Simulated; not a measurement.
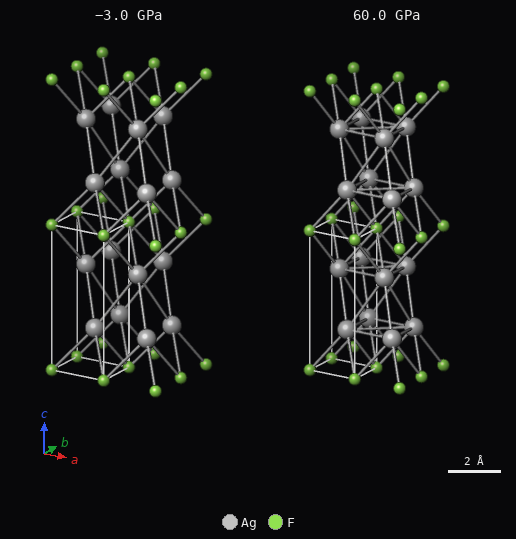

Crystalline Ag2F (set up in P-3m1), relaxed (cell and atoms) at several target pressures. The picture shows the first and the last member. A ball-and-stick model of the cell of the calculation, repeated 2 × 2 × 2 with one cell outlined, seen slightly off an axis.

Computed with an electronic-structure code: DFT r2SCAN, scalar-relativistic, plane waves, PAW. Set-up: plane-wave cutoff 500 eV; k-point mesh 18 × 18 × 8; occupations gaussian; smearing width 0.1 eV; no spin polarisation; cell and atoms relaxed; force threshold 0.008 eV/Å.

| pressure (GPa) | volume (Å³/atom) | a (Å) | c (Å) |
| --- | --- | --- | --- |
| −3.0 | 15.388 | 3.051 | 5.728 |
| 0.0 | 14.826 | 2.996 | 5.722 |
| 3.0 | 14.381 | 2.953 | 5.714 |
| 8.0 | 13.791 | 2.896 | 5.695 |
| 15.0 | 13.167 | 2.837 | 5.666 |
| 30.0 | ? | ? | ? |
| 60.0 | 11.082 | 2.642 | 5.499 |

One row is withheld. What does the calculation give there?

Answer. Murnaghan's form V = V₀(1 + B′P/B₀)^(−1/B′), with V₀ = 14.826 Å³ from the row at zero pressure, fits the other rows with B₀ = 91.3 GPa and B′ = 5.02 (largest miss 0.020 Å³). At 30.0 GPa it gives 14.826 × (1 + 5.02 × 30.0/91.3)^(−1/5.02) = 12.210 Å³ per atom. The calculation gives 12.233 Å³/atom (a = 2.750 Å, c = 5.605 Å). The estimate is 0.023 Å³/atom too low. From the first member to the last: Ag–Ag 3.051 → 2.642 Å, Ag–F 2.488 → 2.272 Å, Ag–Ag 2.827 → 2.622 Å.

The whole series:

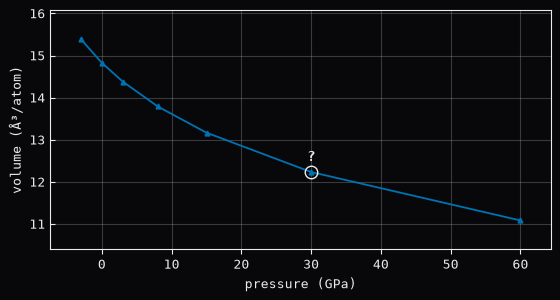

Run times: 7 of the runs behind this (inputs of 3 atoms) took 38 s to 2.2 min of wall time each (median 45 s), on one thread (processor not recorded). For example: r2SCAN cell relaxation, 2.2 min. The program was a development build.
